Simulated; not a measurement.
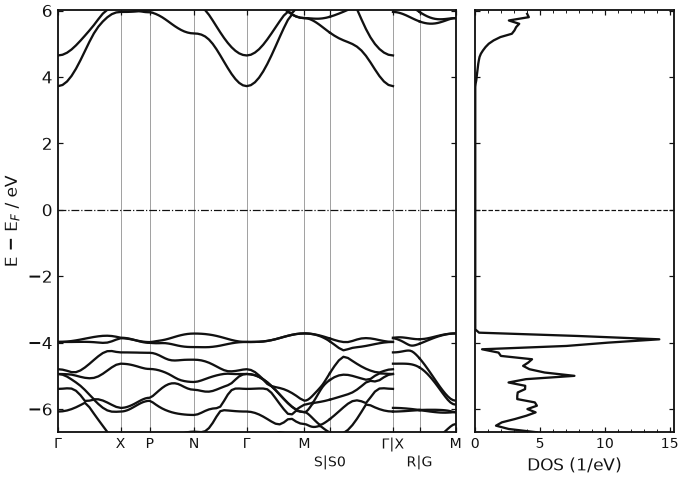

Band structure and density of states. Energies are counted from the Fermi level.

### Which of these calculations gave it?
A. InRh, space group Pm-3m (No. 221), 2 atoms in the cell; r2SCAN
B. Si, space group Fd-3m (No. 227), 2 atoms in the cell; PBE0
C. B$_{2}$W, space group P6/mmm (No. 191), 3 atoms in the cell; PBEsol
D. BPO$_{4}$, space group I-4, 6 atoms in the cell; LDA

D. The material is gapped. The gap along this path is 7.45 eV and indirect, from the valence-band top at M to the conduction-band bottom at Γ; the smallest direct gap is 7.70 eV, at Γ. Two bands meet at the valence-band top at M: it is doubly degenerate (spin aside). The top valence band spans 0.3 eV and the lowest conduction band 2.3 eV; the flat valence band points to heavy, poorly mobile holes. A body-centred tetragonal lattice: the path Γ–X–P–N–Γ–M–S|S0–Γ|X–R|G–M runs through the special points of its Brillouin zone.

Method: DFT LDA, scalar-relativistic, plane waves, PAW, no spin polarisation, 8×8×8 k mesh, 420 eV cutoff, Gaussian smearing of 0.02 eV.

Time and hardware: 4 timed runs behind this (inputs of 2 to 6 atoms) took 48 s to 3.4 min of wall time each, on 1 to 2 threads of various Arm Neoverse and Intel Xeon processors. The hosts were shared with other jobs. The program was a development build.
